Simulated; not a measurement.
# What a change does: single-point calculation on Mo11Te24As

System: Mo11Te24As (defect cell, 36 atoms in the cell).
Method of run 1: DFT PBE, scalar-relativistic, plane waves, PAW, spin-polarised.

The structure derives from an entry of the Crystallography Open Database. Text and figures count atoms from 1; the logs count them from 0 in places.

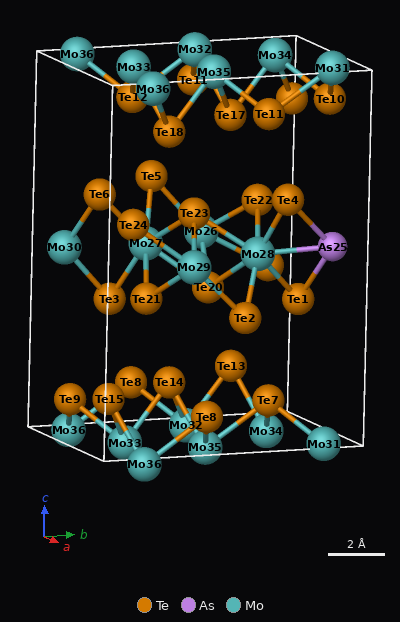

The structure as given in the input (ball-and-stick view of the cell of the calculation, seen slightly off an axis; atoms are numbered from 1 in the order of the input). An atom can appear more than once, as a periodic image.

The input, run 1:
```yaml
crystal:
  lattice:
    - [-6.33, 3.469, 0.0]
    - [-6.33, -6.938, 0.0]
    - [-0.946795, 0.0, 13.827624]
  atoms:
    - { symbol: Te, position: [0.507434319, 0.8814187395, 0.3506675758], spin: 0.2 }
    - { symbol: Te, position: [0.9030525873, 0.5617642236, 0.3494796216] }
    - { symbol: Te, position: [0.2143754971, 0.2403912559, 0.3505937002] }
    - { symbol: Te, position: [0.8262978474, 0.7391277997, 0.6498928225], spin: 0.2 }
    - { symbol: Te, position: [0.0952351178, 0.4261338707, 0.6583104301] }
    - { symbol: Te, position: [0.4293372572, 0.1289995324, 0.6522710519], spin: 0.2 }
    - { symbol: Te, position: [0.6893738728, 0.7214921917, 0.1041151204] }
    - { symbol: Te, position: [0.0232113521, 0.3869817078, 0.1047019389] }
    - { symbol: Te, position: [0.3551673658, 0.0548875266, 0.1038751306] }
    - { symbol: Te, position: [0.6434788756, 0.945493172, 0.8937219062] }
    - { symbol: Te, position: [0.9793966062, 0.6122136256, 0.897020126] }
    - { symbol: Te, position: [0.3102338552, 0.281475861, 0.8945224471] }
    - { symbol: Te, position: [0.1897651051, 0.7218165681, 0.1500126763] }
    - { symbol: Te, position: [0.5253237522, 0.3856091091, 0.1506575684] }
    - { symbol: Te, position: [0.8565776822, 0.0547934042, 0.1504037562] }
    - { symbol: Te, position: [0.1435582316, 0.9472536206, 0.8482281364] }
    - { symbol: Te, position: [0.4751489241, 0.6127493052, 0.8485730043] }
    - { symbol: Te, position: [0.8067228653, 0.2800734312, 0.8480767808] }
    - { symbol: Te, position: [0.0514961488, 0.8963390725, 0.3980269603], spin: 0.2 }
    - { symbol: Te, position: [0.4023699646, 0.5633398972, 0.385119883] }
    - { symbol: Te, position: [0.6959753895, 0.239243789, 0.3951920932], spin: 0.2 }
    - { symbol: Te, position: [0.3118222117, 0.7737436483, 0.6008532741] }
    - { symbol: Te, position: [0.6165836813, 0.4394737915, 0.6063354617] }
    - { symbol: Te, position: [0.9523673147, 0.1059146253, 0.6205812686] }
    - { symbol: As, position: [0.6819697943, 0.9576311427, 0.5030786384], spin: 0.2 }
    - { symbol: Mo, position: [0.0775481689, 0.6282154786, 0.5018731898] }
    - { symbol: Mo, position: [0.3500782283, 0.3346642485, 0.5065586843] }
    - { symbol: Mo, position: [0.6622339826, 0.6757626098, 0.4936030474] }
    - { symbol: Mo, position: [0.9557829477, 0.3443176378, 0.4977717406] }
    - { symbol: Mo, position: [0.2648737257, 0.0461875434, 0.4999954594] }
    - { symbol: Mo, position: [0.9633723898, 0.8579594383, 0.0084464535] }
    - { symbol: Mo, position: [0.3000583144, 0.5214951677, 0.0101553811] }
    - { symbol: Mo, position: [0.6311303397, 0.188370272, 0.0084328492] }
    - { symbol: Mo, position: [0.3689306325, 0.8112015808, 0.9897755029] }
    - { symbol: Mo, position: [0.7031093103, 0.4776348141, 0.9900946749] }
    - { symbol: Mo, position: [0.0333680577, 0.1468254932, 0.9889138859] }
magnetization:
  spin_polarized: true
basis:
  ecutwfc: 420
  fft_grid_basis: typed
kpoints:
  mp_grid: { grid: [2, 1, 1] }
hamiltonian:
  xc: pbe
  pseudopotentials: { kind: paw }
scf:
  occupations: { method: gaussian, width: 0.05 }
output:
  forces: true
  stress: false
  eigenvalues: true
  bader: true
  write_density: true
  volumetric_format: npy
  populations: true
```

Command:
```bash
dft run input.yaml --threads 8 --pin off --max-ram 16384MiB --backend cpu --events-out ev --progress --plain --runs-dir out
```

Hardware: 8 threads of Arm Neoverse V1, 24 GiB of memory available, shared host.

Output, shortened to warnings, some set-up lines, iterations and results (run 1):
```
WARN: the starting moments were not kept: the SCF closed with an absolute magnetisation of 1.0e-5 μB, where they sum to 1.2 μB in size (6 sites). That is at most 0.1 of that sum. Measured as dr2_m measures the in/out step, that magnetisation stands 4.2e-12 eV from none, at or under the dr2_threshold of 1.0e-7 eV: it is no larger than a step whose dr2_m would equal this threshold. The system may …
Basis set: ecut = 420 eV, 17775 PW (Γ), exchange–correlation on 100×128×192 points (8 copies of the dense FFT grid, shifted against one another)
Symmetry: 1 space group operations
k-points: 2
Initial density: superposition of atomic densities (chi_scale 0.1, normalization cell)
[...]
SCF iter   1: F=—  HF=-226905.042878 eV  |F-HF|=—  |Δ(HF+E_count)|=         —  Δρ=2.27e-2 (↑2.27e-2 ↓2.26e-2)  dr2=2.39e1  dr2_m=1.85e-2  M=0.000 μB ∫|m|=0.194 μB  β_m=0.30  …
SCF iter   2: F=—  HF=-226901.282704 eV  |F-HF|=—  |Δ(HF+E_count)|=    3.76e0  Δρ=1.41e-2 (↑1.41e-2 ↓1.40e-2)  dr2=1.12e1  dr2_m=9.49e-3  M=0.000 μB ∫|m|=0.158 μB  β_m=0.49  …
SCF iter   3: F=—  HF=-226898.868456 eV  |F-HF|=—  |Δ(HF+E_count)|=    2.41e0  Δρ=7.06e-3 (↑7.06e-3 ↓7.05e-3)  dr2=2.88e0  dr2_m=1.55e-3  M=0.000 μB ∫|m|=0.077 μB  β_m=0.58  …
SCF iter   4: F=—  HF=-226898.643786 eV  |F-HF|=—  |Δ(HF+E_count)|=   2.25e-1  Δρ=5.65e-3 (↑5.63e-3 ↓5.65e-3)  dr2=3.86e0  dr2_m=4.61e-5  M=-0.004 μB ∫|m|=0.028 μB  β_m=0.45  …
SCF iter   5: F=—  HF=-226898.410387 eV  |F-HF|=—  |Δ(HF+E_count)|=   2.33e-1  Δρ=1.51e-3 (↑1.49e-3 ↓1.51e-3)  dr2=1.11e-1  dr2_m=2.18e-5  M=-0.000 μB ∫|m|=0.021 μB  β_m=0.64 …
[... 10 lines ...]
SCF iter  16: F=—  HF=-226898.421200 eV  |F-HF|=—  |Δ(HF+E_count)|=   2.59e-7  Δρ=2.55e-6 (↑2.55e-6 ↓2.55e-6)  dr2=4.65e-7  dr2_m=2.77e-11  M=0.000 μB ∫|m|=0.000 μB  β_m=0.65 …
SCF iter  17: F=—  HF=-226898.421201 eV  |F-HF|=—  |Δ(HF+E_count)|=   4.60e-7  Δρ=1.91e-6 (↑1.89e-6 ↓1.91e-6)  dr2=4.34e-7  dr2_m=1.25e-11  M=0.000 μB ∫|m|=0.000 μB  β_m=0.75 …
SCF iter  18: F=—  HF=-226898.421201 eV  |F-HF|=—  |Δ(HF+E_count)|=   1.30e-7  Δρ=2.39e-6 (↑2.39e-6 ↓2.37e-6)  dr2=8.03e-7  dr2_m=5.35e-12  M=0.000 μB ∫|m|=0.000 μB  β_m=0.59 …
SCF iter  19: F=-226898.421201 eV  HF=-226898.421201 eV  |F-HF|=4.46e-8  |Δ(HF+E_count)|=   3.46e-8  Δρ=7.13e-7 (↑7.13e-7 ↓7.09e-7)  dr2=7.01e-8  dr2_m=2.32e-12  M=0.000 μB …
SCF 1 converged in 19 iterations: F = -226898.421201 eV  dr2 = 7.01e-8
WARN: the starting moments were not kept: the SCF closed with an absolute magnetisation of 1.0e-5 μB, where they sum to 1.2 μB in size (6 sites). That is at most 0.1 of that sum. Measured as dr2_m measures the in/out step, that magnetisation stands 4.2e-12 eV from none, at or under the …
SCF converged after 19 iterations
Magnetization: 0.0000 μB (276.5000 up, 276.5000 down)
Absolute magnetization: 0.0000 μB (∫|ρ↑−ρ↓|, with the PAW one-centre terms)
Spin contamination: 0.0000 ħ² per cell (⟨S²⟩ above its minimum at these occupations)
[...]
```

For run 2 the input was changed thus:
```diff
+total_charge: -1
```

What does this change do to the results?

The total energies belong to different systems, so their difference says nothing on which is more stable or more accurate. The net moment of the cell goes from 0.00 to 0.25 μB. The largest force goes from 0.033 to 0.314 eV/Å. A charged cell is computed with a uniform neutralising background, so its energy and pressure depend on the cell and aren't those of a real crystal. The SCF takes 42 iterations against 19. On the same kind of shared host run 2 took about 5.3 times as long.

Output, shortened to warnings, some set-up lines, iterations and results (run 2):
```
Basis set: ecut = 420 eV, 17775 PW (Γ), exchange–correlation on 100×128×192 points (8 copies of the dense FFT grid, shifted against one another)
Symmetry: 1 space group operations
k-points: 2
Initial density: superposition of atomic densities (chi_scale 0.1, normalization cell)
[...]
SCF iter   1: F=—  HF=-226892.880241 eV  |F-HF|=—  |Δ(HF+E_count)|=         —  Δρ=2.38e-2 (↑2.38e-2 ↓2.38e-2)  dr2=2.56e1  dr2_m=1.74e-2  M=0.114 μB ∫|m|=0.208 μB  β_m=0.30  …
SCF iter   2: F=—  HF=-226889.175424 eV  |F-HF|=—  |Δ(HF+E_count)|=    3.70e0  Δρ=1.52e-2 (↑1.52e-2 ↓1.52e-2)  dr2=1.22e1  dr2_m=9.16e-3  M=0.087 μB ∫|m|=0.161 μB  β_m=0.51  …
SCF iter   3: F=—  HF=-226886.249059 eV  |F-HF|=—  |Δ(HF+E_count)|=    2.93e0  Δρ=6.67e-3 (↑6.63e-3 ↓6.67e-3)  dr2=2.36e0  dr2_m=1.12e-3  M=0.063 μB ∫|m|=0.094 μB  β_m=0.60  …
SCF iter   4: F=—  HF=-226886.039977 eV  |F-HF|=—  |Δ(HF+E_count)|=   2.09e-1  Δρ=4.28e-3 (↑4.28e-3 ↓4.22e-3)  dr2=3.15e0  dr2_m=3.20e-5  M=0.036 μB ∫|m|=0.047 μB  β_m=0.47  …
SCF iter   5: F=—  HF=-226885.865096 eV  |F-HF|=—  |Δ(HF+E_count)|=   1.75e-1  Δρ=1.51e-3 (↑1.50e-3 ↓1.51e-3)  dr2=1.24e-1  dr2_m=1.51e-5  M=0.033 μB ∫|m|=0.044 μB  β_m=0.64  …
[... 33 lines ...]
SCF iter  39: F=—  HF=-226885.881409 eV  |F-HF|=—  |Δ(HF+E_count)|=   2.56e-6  Δρ=3.45e-6 (↑2.94e-6 ↓3.45e-6)  dr2=1.75e-7  dr2_m=7.17e-8  M=0.233 μB ∫|m|=0.308 μB  …
SCF iter  40: F=—  HF=-226885.881410 eV  |F-HF|=—  |Δ(HF+E_count)|=   1.32e-6  Δρ=7.32e-7 (↑7.32e-7 ↓6.92e-7)  dr2=2.95e-8  dr2_m=1.23e-9  M=0.247 μB ∫|m|=0.327 μB  …
SCF iter  41: F=-226885.881410 eV  HF=-226885.881410 eV  |F-HF|=1.22e-8  |Δ(HF+E_count)|=   3.93e-9  Δρ=2.57e-7 (↑2.33e-7 ↓2.57e-7)  dr2=1.28e-8  dr2_m=5.73e-11  M=0.248 μB …
SCF iter  42: F=-226885.881410 eV  HF=-226885.881410 eV  |F-HF|=1.23e-8  |Δ(HF+E_count)|=  8.73e-11  Δρ=2.57e-7 (↑2.33e-7 ↓2.57e-7)  dr2=1.28e-8  dr2_m=5.73e-11  M=0.248 μB …
SCF 1 converged in 42 iterations: F = -226885.881410 eV  dr2 = 1.28e-8
at 9 of the mixer's solves, the last at iteration 37, it left a direction of its history that read negative out of its fit and stepped the other way along it
SCF converged after 42 iterations
Stability not told: the SCF's own minimisation came to no verdict on its close, and a probe of this close did not settle it; the lowest value that the minimisation read is 1.5e-1 (residual 9.9e-2): no lower mode is shown, and none is ruled out
Magnetization: 0.2479 μB (277.1239 up, 276.8761 down)
Absolute magnetization: 0.3299 μB (∫|ρ↑−ρ↓|, with the PAW one-centre terms)
Spin contamination: 0.0156 ħ² per cell (⟨S²⟩ above its minimum at these occupations)
Per-site moments (μB) at R_I (Å): [(0.0033254891395571823, 1.1255721818346622), (-0.0012402030968539605, 1.0960774063095495), (0.0013223378340348655, 1.1050196990278167), (0.004021061695940791, 1.1074431160456875), (0.0023830315515877766, 1.1179816234969375), (0.0009107390474196013, …
Free energy (F): -226885.881410 eV
Harris-Foulkes:  -226885.881410 eV  (|F-HF|=1.23e-8)
Internal energy: -226885.855980 eV  (E = F + TS)
E sigma→0 (E₀):  -226885.868695 eV
Entropy (-TS):   -0.025430 eV (-0.706 meV/atom)
Fermi energy:    12.585203 eV
--- Per-component energies (eV) ---
  E_band       = -7051.621490
  E_kinetic    = 9325.436167
  E_local      = -45487.539996  (includes V_loc(G=0)·N_el)
[...]
```

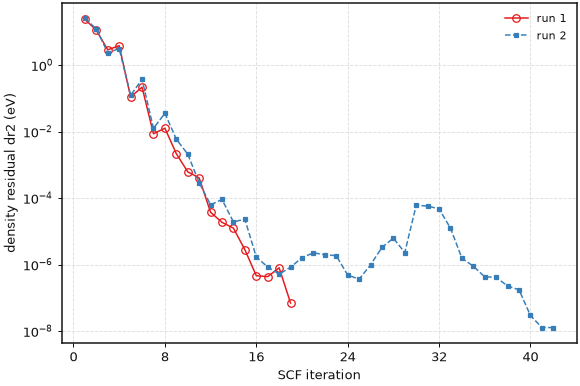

Convergence of the two runs: density residual dr2 against the SCF iteration. Run 1 takes 19 iterations in all, and run 2 takes 42.

The two runs side by side:

```csv
quantity,run 1,run 2
outcome,converged,converged
free energy per atom (eV),−6302.7339,−6302.3856
"energy per atom, smearing taken to zero (eV)",−6302.7339,−6302.3852
gap on the mesh (eV),0.00,0.00
net moment of the cell (μB),0.00,0.25
absolute moment of the cell (μB),0.00,0.33
largest force (eV/Å),0.033,0.314
SCF iterations,19,42
irreducible k-points,2,2
plane waves at Γ,17775,17775
wall time (shared host),80 s,7 min
```

For both runs: The k-point mesh may be coarse for a cell of this size, so the results may not be converged. For run 1: Warnings: starting moments were lost or changed. For run 2: Warnings: no lower state was ruled out. The cell is charged and computed with a neutralising background, so its energy and pressure depend on the cell and aren't those of a real crystal.
